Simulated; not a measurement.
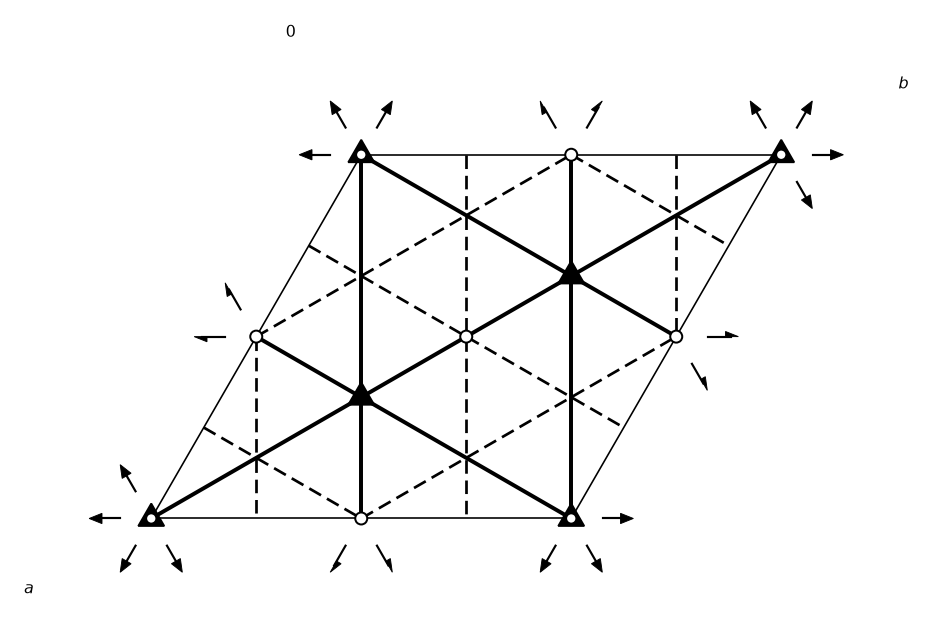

Symmetry elements of a space group, projected down c, computed from the operations of a computed or model structure of composition Al3Ni2.

Symbols follow the International Tables: origin at the upper left, the third axis towards the viewer; heavy, dashed, dotted, dash-dotted and dash-dot-dot lines are mirror, in-plane glide, out-of-plane glide, diagonal (n; with arrows d) and double (e) glide planes seen edge on; arrows at the rim are 2 (full head) and 2₁ (half head) axes in the plane; the corner sign is a plane parallel to the page; fractions are heights. Handed screw axes carry their printed symbol instead of tails.

Q: Which space group is it?

A: P-3m1, No. 164; primitive trigonal (hexagonal lattice), point group -3m, 12 general positions a cell.

Q: List the elements shown.

A: −3 axes along c at (0, 0); 3 axes along c at (1/3, 2/3), (2/3, 1/3); inversion centres at (0, 0), (0, 1/2), (1/2, 0), (1/2, 1/2); mirror planes holding c and [1 2 0] or [2 1 0] or [−1 1 0]; in-plane glide planes holding c and [1 2 0] or [2 1 0] or [−1 1 0]; 2 axes along [1 1 0] at height 0; 2 axes along a at height 0; 2 axes along b at height 0; 2₁ axes along [1 1 0] at height 0; 2₁ axes along a at height 0; 2₁ axes along b at height 0. Heights repeat every half period; positions are (a, b) fractions, modulo 1.

Time and hardware: the PBE single point behind this (5 atoms in its input) took 28 s of wall time on one thread (processor not recorded). The program was a development build.
